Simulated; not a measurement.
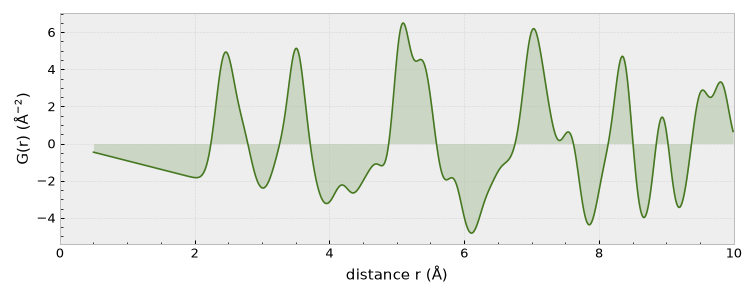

Simulated X-ray pair distribution function, G(r) = R(r)/r − 4πρ₀r, summed over the atomic distances of the structure with each pair weighted by the product of the atomic numbers (X-ray weights at Q = 0); every distance is a Gaussian of σ = 0.12 Å.

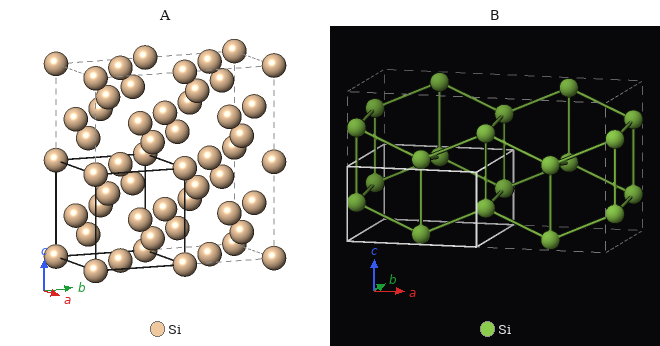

Candidate structures:

A. Si, a = 5.431 Å, b = 5.431 Å, c = 5.431 Å, α = 90.00°, β = 90.00°, γ = 90.00°, Fd-3m

B. Si, a = 4.502 Å, b = 4.737 Å, c = 2.550 Å, α = 90.00°, β = 90.00°, γ = 90.00°, Imma

All cells are input geometries of electronic-structure calculations (not necessarily at equilibrium).

Q: Which candidate gives this PDF?

A: Candidate B, Si, Imma (first clear peaks at 2.47 Å (Si–Si) and 3.51 Å (Si–Si)). A would give first clear peaks at 2.34 Å (Si–Si) and 3.84 Å (Si–Si).

Cost: of two timed runs behind this (inputs of 2 atoms), the shorter took 1.5 s of wall time and the longer 3.6 s, on 2 threads of Arm Neoverse V1. The hosts were shared with other jobs. The program was a development build.
